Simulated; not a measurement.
A series of calculations on SiO₂

### Relaxation

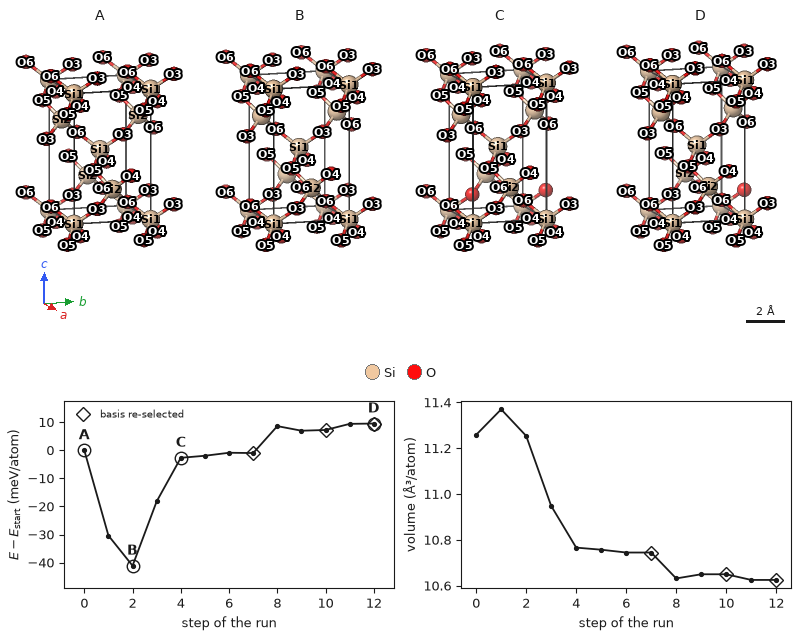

Frames of a relaxation of solid SiO2 (set up in I-42d), marked on the history of the run. The picture is a ball-and-stick view of the conventional cell (2 times the calculation's cell), seen slightly off an axis. Lengths and directions refer to the drawn axes.

Case: relaxed at 15 GPa.

Method: DFT PBE, scalar-relativistic, plane waves, PAW. Settings: plane-wave cutoff 420 eV; k-point mesh 8 × 8 × 8; occupations gaussian; smearing width 0.02 eV; target pressure 15 GPa; no spin polarisation; cell and atoms relaxed; force threshold 0.008 eV/Å; at most 50 steps.

Question: Describe the path.

Answer: The largest moves relative to the cell, 0.14 Å, are those of O3, O4, O5 and O6. O4 goes along +b. Si stays in place. Cell: a = b 4.347 → 4.090 Å (−5.9 %), c 7.151 → 7.621 Å (+6.6 %). Volume −5.6 %. Among the contacts that change: Si1–O3 1.579 → 1.620 Å. Bond angles that change, for instance: Si1–O3–Si2 126.0° → 119.3°, O3–Si1–O6 111.1° → 107.9°. The space group stays I-42d (No. 122). After 9 accepted moves (12 points after the start) the energy has risen by 9.5 meV per atom. With the target pressure of 15 GPa, the enthalpy E + pV changes by −49.8 meV per atom. The largest force component goes from 1.4 to 0.00066 eV/Å. Pressure: 27.36 GPa at the start and 14.99 GPa at the end. At 3 points the geometry stayed and the basis and grid were re-selected for the new cell (energy shift of 0.3 meV per atom at most each time). Energy changes below include the shifts from bases selected anew. From step 0 to 2: O atoms move most (0.08 Å), energy −41.1 meV per atom. From step 2 to 4: O atoms move most (0.06 Å), volume −4.3 %, energy +38.4 meV per atom. From step 4 to 12: volume −1.3 %, energy +12.2 meV per atom.

```
step  E − E(0), meV/atom  largest force component, eV/Å  pressure, GPa  volume, Å³/atom                      note
   0                0.00                         1.4219          27.36           11.259                          
   1              -30.36                         0.9556          21.49           11.370                          
   2              -41.09                         0.1499          13.58           11.254                          
   3              -18.18                         0.0466          13.55           10.949                          
   4               -2.67                         0.0371          14.83           10.766                          
   5               -1.94                         0.0122          14.98           10.757                          
   6               -0.88                         0.0010          15.01           10.745                          
   7               -0.98                         0.0022          14.93           10.745  same geometry, new basis
   8                8.61                         0.0022          15.09           10.632                          
   9                6.97                         0.0001          15.01           10.650                          
  10                7.23                         0.0001          14.96           10.650  same geometry, new basis
  11                9.41                         0.0006          15.00           10.625                          
  12                9.52                         0.0007          14.99           10.625  same geometry, new basis
```

### Relaxation

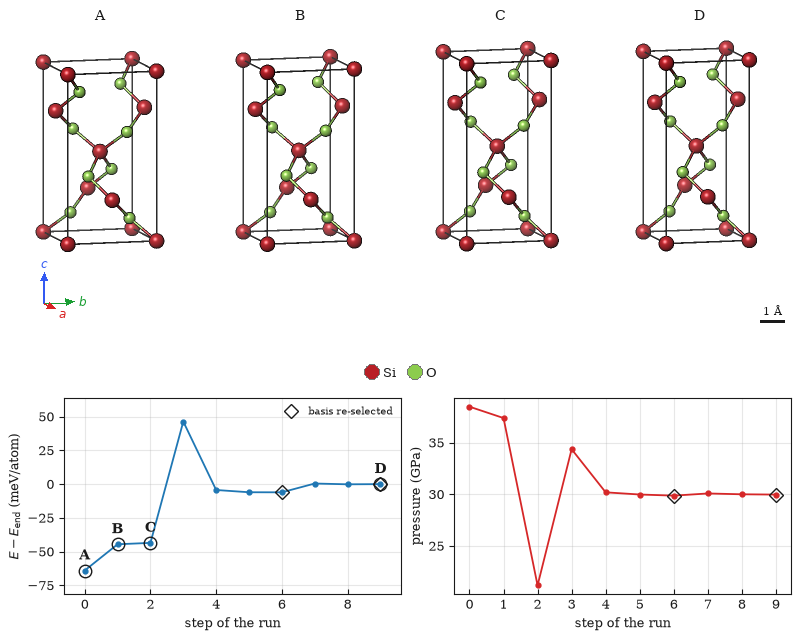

Frames of a relaxation of solid SiO2 (set up in I-42d), marked on the history of the run. The picture is a ball-and-stick view of the conventional cell (2 times the calculation's cell), seen slightly off an axis. Lengths and directions refer to the drawn axes.

Case: relaxed at 30 GPa.

The calculation used DFT PBE, scalar-relativistic, plane waves, PAW.

Input file:
```yaml
crystal:
  lattice:
    - [-1.9913070788, 1.9913070788, 3.7103576293]
    - [1.9913070788, -1.9913070788, 3.7103576293]
    - [1.9913070788, 1.9913070788, -3.7103576293]
  atoms:
    - { symbol: Si, position: [0.0, 0.0, 0.0] }
    - { symbol: Si, position: [0.75, 0.25, 0.5] }
    - { symbol: O, position: [0.375, 0.3251074254, 0.4501074254] }
    - { symbol: O, position: [1.0751074254, 0.625, 0.9501074254] }
    - { symbol: O, position: [0.6748925746, 0.125, 0.0498925746] }
    - { symbol: O, position: [0.875, -0.0751074254, 0.5498925746] }
basis:
  ecutwfc: 420
kpoints:
  mp_grid: { grid: [8, 8, 8] }
hamiltonian:
  xc: pbe
scf:
  occupations: { method: gaussian, width: 0.02 }
output:
  forces: true
  stress: true
  eigenvalues: true
relax:
  adjacent_minimum: "off"
  f_tol: 0.008
  max_steps: 50
  cell: { stress_tol: 0.08, p_target: 30.0 }
```

Launched with:
```bash
dft run input.yaml --threads 1 --pin off --max-ram 2560MiB --backend cpu --events-out ev --progress --plain --runs-dir out
```

Describe the path.

The largest moves relative to the cell, 0.12 Å, are those of O3, O4, O5 and O6. O4 goes along +b. Si stays in place. Cell: a = b 3.983 → 3.728 Å (−6.4 %), c 7.421 → 7.888 Å (+6.3 %). Volume −6.9 %. Among the contacts that change: Si1–O3 1.577 → 1.612 Å. Among the angles between lasting bonds that change: Si1–O3–Si2 119.3° → 114.6°, O3–Si1–O6 107.9° → 104.6°. The space group stays I-42d (No. 122). The energy rises by 64.0 meV per atom in 7 accepted moves (9 points after the start). With the target pressure of 30 GPa, the enthalpy E + pV changes by −62.5 meV per atom. The largest force component goes from 1.5 to under 0.0001 eV/Å. The pressure goes from 38.48 to 29.97 GPa. At 2 points the geometry stayed and the basis and grid were re-selected for the new cell (energy shift of 0.1 meV per atom at most each time). From step 0 to 1: O atoms move most (0.04 Å), volume −2.7 %, energy +19.4 meV per atom. From step 1 to 2: O atoms move most (0.08 Å), volume −1.3 %, energy +1.0 meV per atom. From step 2 to 9: volume −3.0 %, energy +43.5 meV per atom.

### Series

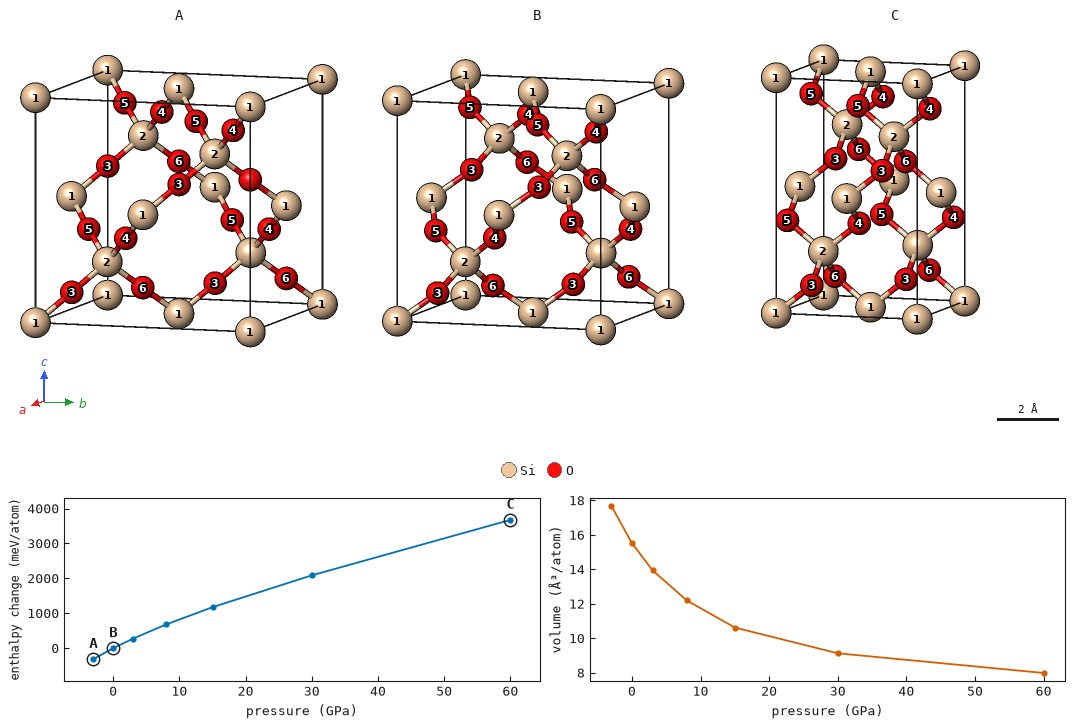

Members of a series of calculations on a crystal of SiO₂ (set up in I-42d), marked on the first curve. The picture is a ball-and-stick view of the larger cell on standard axes (4 times the calculation's cell), seen slightly off an axis.

Theory: DFT PBE, scalar-relativistic, plane waves, PAW. Set-up: plane-wave cutoff 420 eV; occupations gaussian; smearing width 0.02 eV; no spin polarisation. The k-mesh is chosen for each cell (6×6×6, 8×8×8, 10×10×10).

Question: Describe the series.

Answer: The structure is relaxed at several pressures. A (pressure −3.0 GPa): enthalpy change −312 meV/atom, volume 17.68 Å³ per atom. B (pressure 0.0 GPa): enthalpy change 0.0 meV/atom, volume 15.52 Å³ per atom. C (pressure 60.0 GPa): enthalpy change 3675 meV/atom, volume 7.99 Å³ per atom. The rest compares A with C. Cell: a = b 7.511 → 4.936 Å (−34.3 %), c 7.520 → 7.871 Å (+4.7 %). Volume −54.8 %. Some distances before and after: O–Si 1.627 → 1.591 Å.

Cost: 6 of the runs behind this (inputs of 6 atoms) took 67 s to 2.3 min of wall time each (median 1.9 min), on one thread of Arm Neoverse V1. The hosts were shared with other jobs. The program was a development build.
